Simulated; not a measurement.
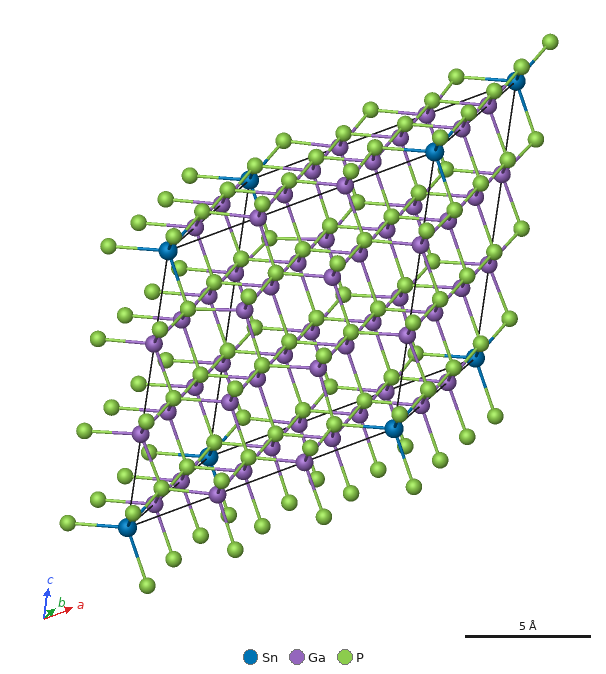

The image is a ball-and-stick drawing of a crystal, viewed slightly off an axis. The edges of the simulation cell are marked. A few atoms beyond the faces are included.

Sticks mark Ga–P up to 2.96 Å, P–Sn up to 3.14 Å (cut-off distances).

The composition is Ga26SnP27.

Question: How many neighbours does Ga have, and of what kind?

Answer: Four P in a tetrahedral arrangement at about 2.3 Å.

Question: Describe the coordination of Sn.

Answer: Each Sn has four P in a tetrahedral arrangement at about 2.5 Å.

Question: What extended units do the bonds make?

Answer: The bonds build a three-dimensional framework.

Origin of the cell: a structure as deposited in the Crystallography Open Database, repeated into a supercell with a point defect put in. The atoms were relaxed in a fixed cell with DFT, PBE, plane-wave PAW, scalar-relativistic, frozen cores.

Time and hardware: the run behind this (54 atoms in its input) took 99 s (wall time) on 4 threads of Intel Xeon 6975P-C (Granite Rapids), with a peak memory of 6.4 GiB. The host was shared with other jobs. The program was a development build.
